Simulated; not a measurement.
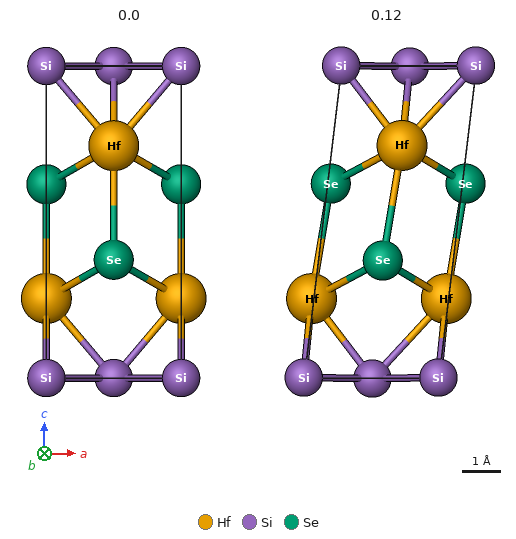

A crystal of HfSiSe (set up in P4/nmm), under shear of c along a (cell held, atoms relaxed), with energies (extrapolated to zero smearing) counted from the relaxed crystal, which is the row at zero. The picture shows the first and the last member. A ball-and-stick model of the cell of the calculation, seen along the b axis.

Computed with an electronic-structure code: DFT PBEsol, scalar-relativistic, plane waves, PAW. Settings: plane-wave cutoff 420 eV; k-point mesh 10 × 10 × 4; occupations gaussian; smearing width 0.1 eV; no spin polarisation; atoms relaxed in a fixed cell; force threshold 0.008 eV/Å.

| strain | energy (meV/atom) | a (Å) | c (Å) |
| --- | --- | --- | --- |
| 0.0 | 0.00 | 3.573 | 8.274 |
| 0.02 | 2.17 | 3.573 | 8.276 |
| 0.04 | 8.66 | 3.573 | 8.281 |
| 0.06 | ? | ? | ? |
| 0.08 | 34.52 | 3.573 | 8.300 |
| 0.12 | 76.99 | 3.573 | 8.333 |

Question: One row is withheld. What does the calculation give there?

Answer: A parabola through three neighbouring rows (0.02, 0.04, 0.08) gives, with Lagrange weights, (−0.3333)(2.17) + (1.0000)(8.66) + (0.3333)(34.52) = 19.44 meV/atom. The calculation gives 19.46 meV/atom (a = 3.573 Å, c = 8.289 Å). The estimate is 0.02 meV/atom too low. From the first member to the last: Hf–Si 2.766 → 2.886 Å, Hf–Si 2.766 → 2.665 Å, Hf–Se 2.726 → 2.655 Å.

The whole series:

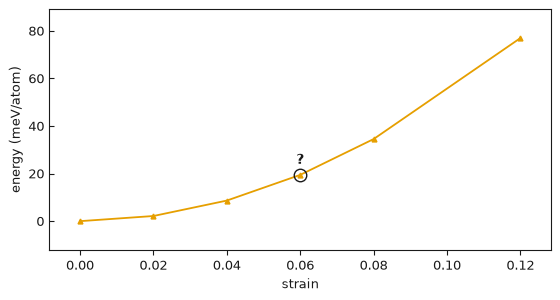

Whether another phase lies lower wasn't checked.

Wall times with 6 atoms in the input, where recorded: PBEsol single point, 23 s on one thread of Arm Neoverse V2; PBEsol relaxation (5 runs), 91 s to 2.2 min each on one thread of Intel Xeon 6975P-C (Granite Rapids). Launch command: `dft run input.yaml --threads 1 --pin off --max-ram 2560MiB --backend cpu --events-out ev --progress --plain --runs-dir out`. Each time covers all that its run computed. The hosts were shared with other jobs. The program was a development build.
